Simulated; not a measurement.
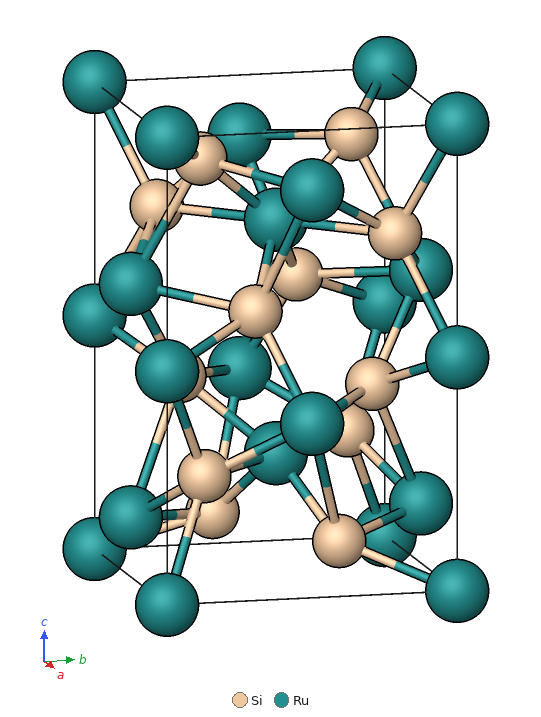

We look at a ball-and-stick model of the crystal slightly off an axis. The lines enclose the conventional unit cell; boundary atoms appear with their images.

Si$_{3}$Ru$_{2}$, space group P-4c2 (No. 116), a = 5.568 Å, b = 5.568 Å, c = 8.862 Å, α = 90.00°, β = 90.00°, γ = 90.00°. Its origin is a structure listed in the Materials Project. Earlier steps of the study, as a rule a relaxation of our own, may have changed the cell and positions, so they can lie some per cent off the listed ones. It went into a calculation with the program.

This one geometry was computed with an electronic-structure code (DFT, plane waves, PAW) at five levels of theory: PBE, PBE with spin-orbit coupling, PBE0, r2SCAN and HSE06. It was relaxed beforehand with r2SCAN.

Which level gives the highest pressure at this volume, and what does that say about its equilibrium volume?

Answer. Highest: PBE (3.6 GPa) and PBE with spin-orbit coupling (3.6 GPa), which points to the largest equilibrium volume. Lowest, with the smallest volume: PBE0 (-3.8 GPa) and HSE06 (-3.6 GPa). Levels within 0.5 GPa of each other can't be told apart.

How does the band gap change with the level of theory?

Answer. PBE with spin-orbit coupling: a gap of 0.43 eV, direct; PBE: a gap of 0.43 eV, direct; r2SCAN: a gap of 0.52 eV, direct; HSE06: a gap of 0.87 eV, direct; PBE0: a gap of 1.52 eV, direct.

Collect the results in a table.

Answer.
| level | cutoff (eV) | k-mesh of the run's cell | gap (eV) | pressure (GPa) |
| --- | --- | --- | --- | --- |
| PBE | 420 | 6×6×4 | 0.43 | 3.6 |
| PBE with spin-orbit coupling | 420 | 6×6×4 | 0.43 | 3.6 |
| PBE0 | 420 | 4×4×2 | 1.52 | -3.8 |
| r2SCAN | 500 | 6×6×4 | 0.52 | 0.0 |
| HSE06 | 420 | 4×4×2 | 0.87 | -3.6 |

Gaps are taken on the k-mesh, the band path or extra points of each run.

Timing: 5 timed runs behind this (inputs of 20 atoms) took 6.5 s to 2.2 min of wall time each (median 11 s), on one NVIDIA H100 GPU, with 2 threads of AMD EPYC 7R13 (Zen 3). Among them: r2SCAN single point, 11 s; PBE band structure, 11 s; PBE0 single point, 1.8 min; HSE06 single point, 2.2 min. This isn't a like-for-like benchmark. The hosts were shared, so the times are rough. The program was a development build.
